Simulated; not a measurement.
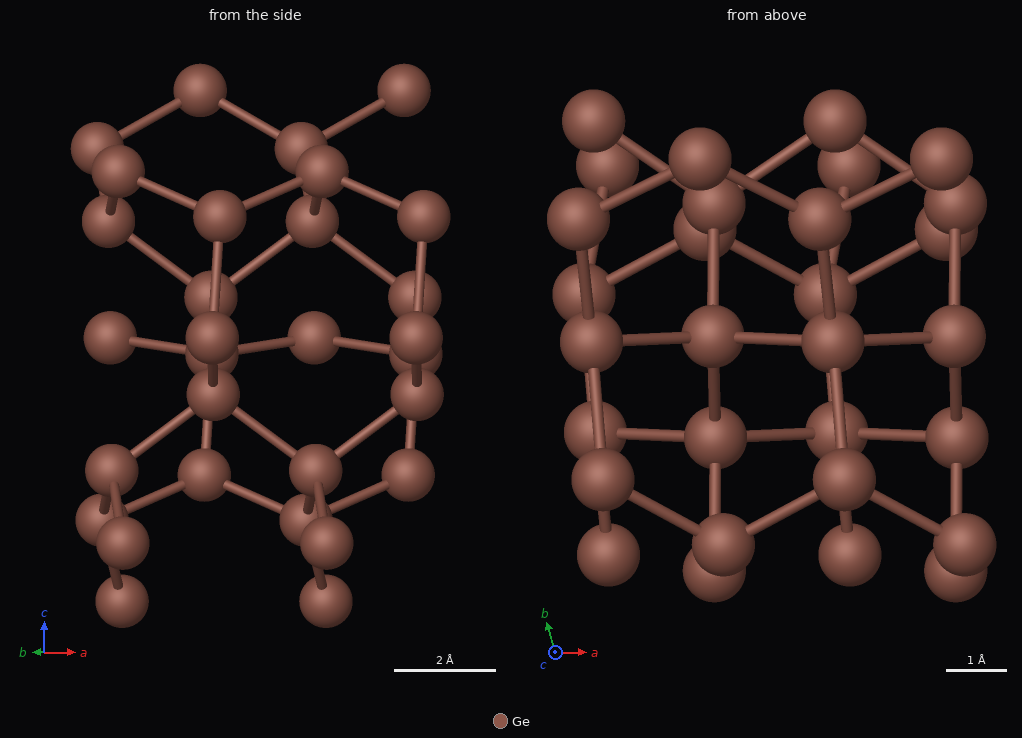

A ball-and-stick picture of a periodic slab, seen from the side and from above. The surface normal points up in side views; the vacuum is left out. 2×1 cells are drawn in the plane, with atoms at the edges repeated.

The cell holds 14 Ge. The slab was cut from bulk Ge (P6_3/mmc).

### How thick is it?

About 10 Å from the lowest to the highest atom.

### What facet is shown?

(1 0 1).

The calculation used DFT PBE, scalar-relativistic, plane waves, PAW, with 420 eV cutoff, Brillouin-zone sampling on a 9×5×1 mesh, Gaussian smearing of 0.1 eV, no spin polarisation.

### How large is the work function at the top and at the bottom?

4.28 eV on both faces.

Provenance: a structure based on an entry of the Materials Project, from which, or from its relaxed cell, a slab was cut. The atoms were relaxed in a fixed cell with DFT PBE, scalar-relativistic, plane waves, PAW.

Timing: the PBE relaxation behind this (14 atoms in its input) took 66 min (wall time) on one thread of Intel Xeon Platinum 8488C (Sapphire Rapids), with a peak memory of 1.9 GiB. The host was shared, and the program was a development build.
